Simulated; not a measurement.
# CaSn3 (Pm-3m): scan of one input key

Wanted for CaSn3 (Pm-3m): a scan of one input key.

Computed with an electronic-structure code through its Python package. Level of theory: DFT PBEsol, plane waves, PAW.

## Step 1: Starting point

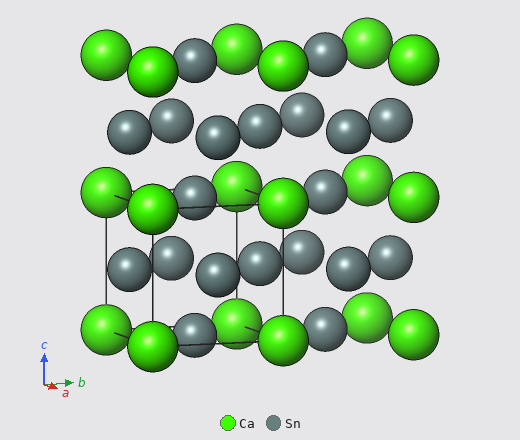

The starting structure, viewed slightly off an axis; calcium green, tin teal. 1×2×2 cells are drawn. Atoms on cell faces are repeated.

The script holds or builds the structure itself.

## Step 2: The script

The input, run_edit.py:

```python
'''Editing single keys of the input for CaSn3.'''

import dft

xtal = (
    dft.Lattice.of([4.732, 0.0, 0.0], [0.0, 4.732, 0.0], [0.0, 0.0, 4.732])
    .atom('Ca', [0.0, 0.0, 0.0])
    .atom('Sn', [0.0, 0.5, 0.5])
    .atom('Sn', [0.5, 0.0, 0.5])
    .atom('Sn', [0.5, 0.5, 0.0])
)

setup = xtal.calculation()
setup = setup.functional('pbesol').pseudopotentials('paw')
setup = setup.kpoints(5).occupations('fermi_dirac')
setup = setup.band_table()
typed = setup.input()
rows = []
for value in [1, 2, 3]:
    edited = typed.set(dft.key.basis.xc_grid, value)
    r = dft.Session.from_dict(edited).plan().execute().report
    rows.append((value, r['free_energy_ev'], r['n_iterations'], len(r['eigenvalues_ev'][0]) if 'eigenvalues_ev' in r else 0))
for row in rows:
    print('; '.join(f'{name} = {round(v, 4) if isinstance(v, float) else v}' for name, v in zip(['xc grid', 'F eV', 'iterations', 'bands listed'], row)))
print(edited.to_yaml())
```

## Step 3: Running it

On the command line:

```sh
> python run_edit.py
```

The program printed:

```text
DeckWarning: basis.ecutwfc = 420 eV, auto-derived from the records' recommended cutoffs: set by Ca (normal level)
xc grid = 1; F eV = -19644.7489; iterations = 6; bands listed = 32
xc grid = 2; F eV = -19644.749; iterations = 6; bands listed = 32
xc grid = 3; F eV = -19644.749; iterations = 6; bands listed = 32
crystal:
  lattice:
    - [4.732, 0.0, 0.0]
    - [0.0, 4.732, 0.0]
    - [0.0, 0.0, 4.732]
  atoms:
    - { symbol: Ca, position: [0.0, 0.0, 0.0] }
    - { symbol: Sn, position: [0.0, 0.5, 0.5] }
    - { symbol: Sn, position: [0.5, 0.0, 0.5] }
    - { symbol: Sn, position: [0.5, 0.5, 0.0] }
kpoints:
  mp_grid:
    grid: [5, 5, 5]
hamiltonian:
  xc: pbesol
  pseudopotentials:
    kind: paw
scf:
  occupations:
    method: fermi_dirac
output:
  eigenvalues: true
basis:
  xc_grid: 3
```

(Warnings from the package without file and line, repeats left out.)

It took 6.2 s on 1 thread of Arm Neoverse V1, shared host; peak memory 0.42 GiB.

Lines on the test bed's own set-up are left out of the output.

## Step 4: The runs side by side

From the records of these 3 runs:

| run | basis.xc_grid | energy from run 3 (meV/atom) | SCF cycles | CPU time (s) |
| --- | --- | --- | --- | --- |
| 1 | 1 | 0.00 | 6 | 1.7 |
| 2 | 2 | 0.00 | 6 | 1.6 |
| 3 | 3 | 0.00 | 6 | 1.6 |

Energies are free energies F = E - TS of the smeared occupations. 

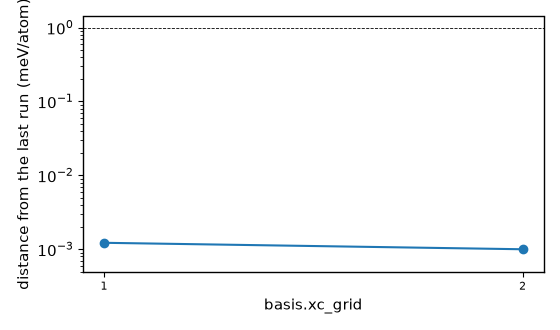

How far each run lies from the last one; the dashed line marks 1 meV/atom.

## Step 5: Outcome

```
                              quantity           value
                         runs compared               3
       last run but one, from the last  +0.00 meV/atom
within 5 meV/atom of the last run from               1
```

What this shows: From basis.xc_grid 1 on, the energy stays within 1 meV/atom of the last run. What to keep in mind:
- For a metal this k-point mesh is coarse: on a finer one energies can move by several to tens of meV an atom and pressures by half a GPa or more, differences at one mesh by less.
